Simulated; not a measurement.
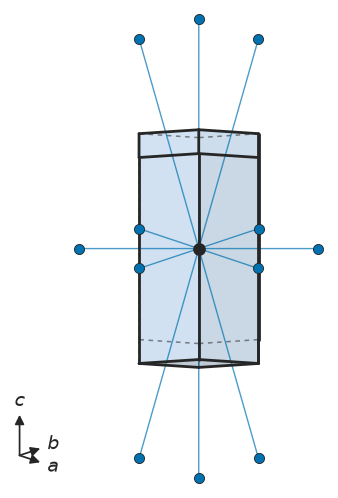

For KLuS2, a calculation's input that goes back to an entry of the Crystallography Open Database (an earlier step may have relaxed or displaced it): the Wigner–Seitz cell of the crystal's lattice, with lines to the lattice points that define its faces. The drawing is computed from the coordinates (standard cell, symmetry found to 0.002 Å).

a = 3.951 Å, b = 3.951 Å, c = 21.899 Å, α = 90.00°, β = 90.00°, γ = 120.00°; space group R-3m, No. 166, hexagonal axes.

**Which of Fedorov's five parallelohedra is it?**

A rhombic dodecahedron: 12 faces (12 with 4 edges), 24 edges, 14 vertices. Its volume is that of the primitive cell, 98.7 Å³.

**Which lattice vectors do the faces bisect?**

```tsv
example	length (Å)	faces	edges of each	area (Å²)
a + b	3.95	6	4	15.8
2/3 a + 1/3 b + 1/3 c	7.65	6	4	4.7
```

Run time: a run of the HSE06 single point behind this (4 atoms in its input) took 44 s (wall time) on 4 threads of Arm Neoverse N1, with a peak memory of 1.7 GiB. The host was shared with other jobs. The program was a development build.
